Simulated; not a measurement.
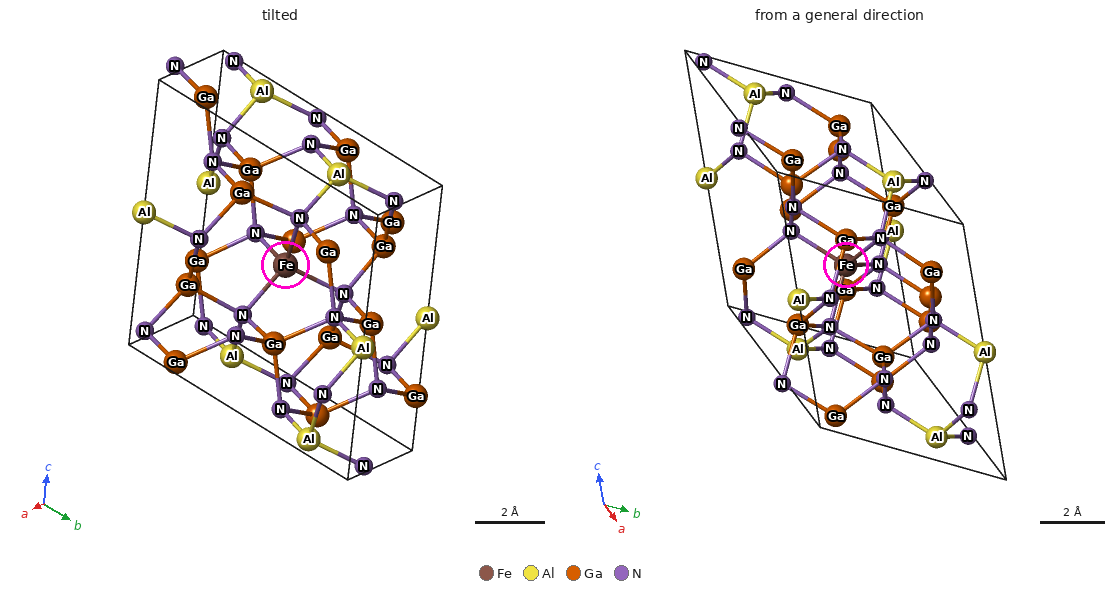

Ball-and-stick drawing of the structure, looking slightly off an axis and from a general direction. The outline marks the supercell. The host is AlGa₃N₄, in a cell of 32 sites, and the cell carries a charge of -1. A ring marks the defect's site.

Identify the point defect.

Iron on an aluminium site (a substitutional impurity). It is bonded to four N in a tetrahedral arrangement at about 2.0 Å.

Computational set-up: unnamed code, DFT PBE, scalar-relativistic, plane waves, PAW, plane waves to 420 eV, k-point mesh 2×2×2, Gaussian smearing of 0.01 eV, collinear spins.

Does the defect leave unpaired spin?

Yes, a net moment of 4.0 μB per cell in this solution.

The atoms were relaxed in the host's cell with DFT PBE, scalar-relativistic, plane waves, PAW.

Cost: the PBE relaxation behind this (32 atoms in its input) took 78 s of wall time on 4 threads of virtual AMD Turin (Zen 5), with a peak memory of 1.6 GiB. The machine was shared, and the program was a development build.
